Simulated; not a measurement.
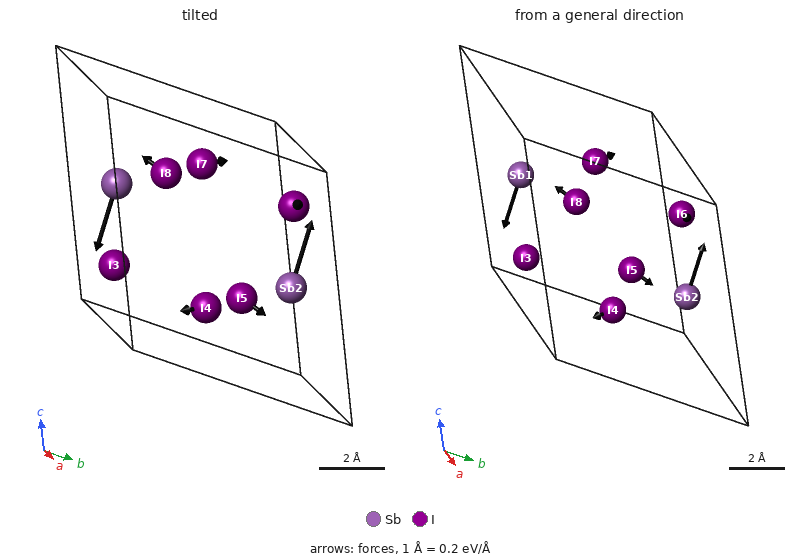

Drawn in the spheres-only manner and seen slightly off an axis and from a general direction. The wireframe shows the simulation cell. The arrows are the computed forces on the atoms.

System: SbI$_{3}$. Computational set-up: DFT, PAW plane waves, PBE, a 420 eV plane-wave basis, Brillouin-zone sampling on a 4×4×4 mesh, Fermi-Dirac smearing of 0.1 eV, no spin polarisation.

Question: Do the forces show a relaxed structure?

Answer: No. The atoms still feel forces of up to about 0.36 eV/Å, far above a usual threshold of 0.01 to 0.03 eV/Å.

Question: Which atom carries the strongest force?

Answer: Sb1 and Sb2, about 0.36 eV/Å.

Question: How do the mean forces compare between the elements?

Answer: Mean magnitudes: about Sb 0.36 eV/Å, I 0.11 eV/Å.

Provenance: a structure as deposited in the Crystallography Open Database, scaled to 100.2 % of the listed volume; not relaxed. A calculation with the program used it as input.

Cost: the run behind this (8 atoms in its input) needed 2.1 min of wall time on one thread (processor not recorded). The program was a development build.
